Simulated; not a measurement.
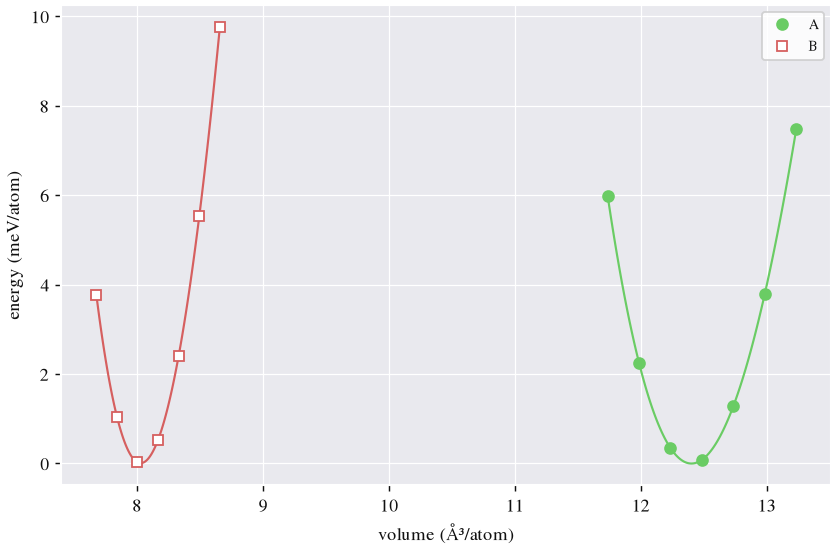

The figure compares two calculations of the energy against volume, each curve from its own zero. The first is for NaF, space group Fm-3m (No. 225).

The cell holds 2 atoms.

How it was computed, with an electronic-structure code: all-electron LAPW DFT, no spin polarisation; energies at scaled volumes of the given cell, shape and fractions fixed, counted from the fit's minimum, third-order Birch-Murnaghan fit. Level: PBEsol.

```json
{"setting": "k mesh", "value": "10×10×10"}
{"setting": "occupations", "value": "Fermi–Dirac"}
{"setting": "smearing width", "value": "0.05 eV"}
{"setting": "potentials", "value": "all electron LAPW, scalar relativistic"}
{"setting": "program settings", "value": "basis error eV/atom 0.0005"}
```

In the second, Na is replaced by Li on all its sites, which gives LiF in the same structure. The second calculation uses k mesh 11×11×11.

Which of A and B is the second calculation, and what did the change do?

Answer. B. The equilibrium volume falls from 12.40 to 8.03 Å³/atom (−35 %) and the bulk modulus rises from 48.5 to 72.4 GPa (+49 %).

V0 and the bulk modulus come from third-order Birch–Murnaghan fits.

Of two timed runs behind this (PBEsol equation of state; inputs of 2 atoms), the shorter needed 32 s of wall time and the longer 38 s, on one thread of Arm Neoverse V1 or Arm Neoverse V2. The hosts were shared, and the program was a development build.
